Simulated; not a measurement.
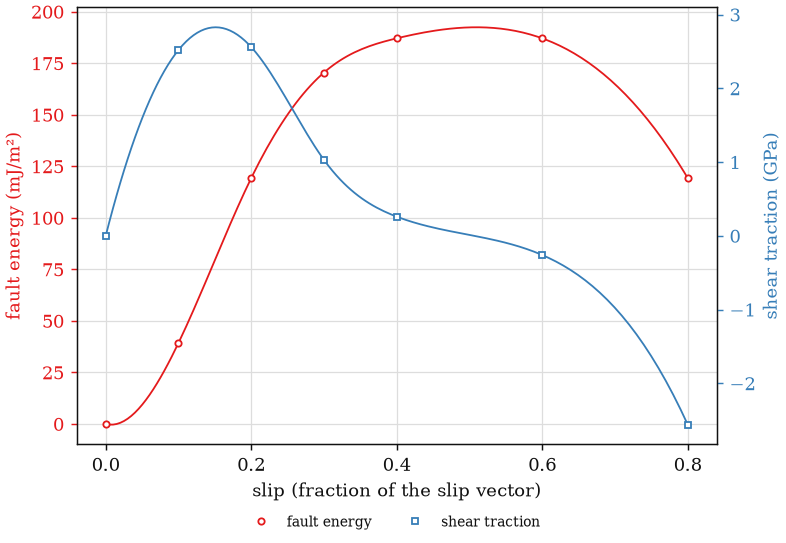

The figure shows the fault energy and shear traction against slip for Ti, space group Fm-3m (No. 225).

Structure:
```yaml
crystal:
  lattice:
    - [2.02792, -2.02792, 0.00000]
    - [2.02792, 0.00000, -2.02792]
    - [8.11168, 8.11168, 8.11168]
  atoms:
    - { symbol: Ti, position: [0.66667, 0.66667, 0.08332] }
    - { symbol: Ti, position: [0.00000, 0.00000, 0.91665] }
    - { symbol: Ti, position: [0.33333, 0.33333, 0.24998] }
    - { symbol: Ti, position: [0.66667, 0.66667, 0.58332] }
    - { symbol: Ti, position: [0.00000, 0.00000, 0.41665] }
    - { symbol: Ti, position: [0.33333, 0.33333, 0.74998] }
```

How it was computed, with an electronic-structure code: rigid slide of a crystal across a plane by tilting cell vector c, one fault a cell, unrelaxed, by plane-wave density functional theory with PAW datasets, free energies less that of the undisturbed cell; scalar-relativistic. Level: PBEsol, no spin polarisation.

wave cutoff 420 eV; k mesh 23×23×5; occupations Gaussian; smearing width 0.15 eV; k shift (0, 0, 0) (mesh steps); start relaxed; height of the cut 0 (fraction of cell vector c); slip vector (1, 0) (multiples of cell vectors a and b).

The points at slip 0.6 and 0.8 follow from computed ones by symmetry.

> How high is the barrier to slip, and is there a metastable fault?

The highest fault energy among the points, a lower bound to the barrier to rigid slip along this vector, is 187 mJ/m² at slip 0.4; no local minimum, hence no metastable fault, shows among the points.

> What does the shear traction do across the range?

It goes from 0.00 GPa at slip 0.0 to −2.56 GPa at 0.8, not monotonically, with a high of 2.56 GPa at 0.2.

Time and hardware: 5 of the runs behind this (PBEsol single point; inputs of 6 atoms) took 29 s to 2.4 min of wall time each (median 2.3 min), on 2 threads of Arm Neoverse V2. Launch command: `dft run input.yaml --threads 2 --pin off --max-ram 5120MiB --backend cpu --events-out ev --progress --plain --runs-dir out`. The hosts were shared, so the times are rough. The program was a development build.
